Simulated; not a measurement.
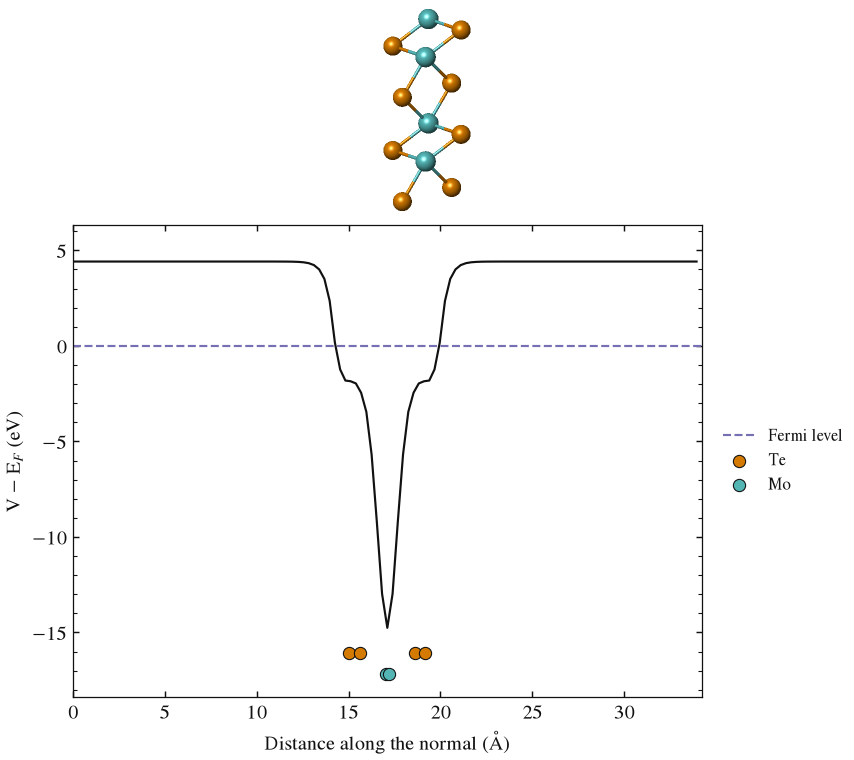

Plane-averaged electrostatic potential energy of an electron across the slab; circles at the bottom mark the heights of the atoms (positions after relaxation). The structure is drawn too.

System: Te$_{2}$Mo (slab), 6 atoms in the cell. Starting structure of the relaxation:

```xyz
6
Lattice="3.4691 0.0000 0.0000 0.0000 6.3306 0.0000 0.0000 0.0000 34.2184" Properties=species:S:1:pos:R:3 pbc="T T T"
Te    0.8673    3.1873   15.0546
Te    2.6019    6.2872   15.6872
Mo    2.6019    3.8257   17.0236
Mo    0.8673    1.5319   17.1949
Te    0.8673    5.4010   18.5312
Te    2.6019    2.1702   19.1638
```

Computed with an electronic-structure code: DFT PBE+D3(BJ), scalar-relativistic, plane waves, PAW, no spin polarisation, 10×6×1 k mesh, 420 eV cutoff.

Q: Read off the work function of each face.

A: The work function is 4.42 eV, the same on both faces. The two vacuum levels agree, so the slab has no net dipole along its normal.

Q: How thick are slab and vacuum?

A: The outermost atoms are 4.1 Å apart, which leaves 30.1 Å of vacuum in a cell 34.2 Å high.

Timing: a run of the PBE+D3(BJ) cell relaxation behind this (6 atoms in its input) needed 3 min of wall time on 4 threads of Arm Neoverse V1, with a peak memory of 1.8 GiB. The host was shared with other jobs. The program was a development build.
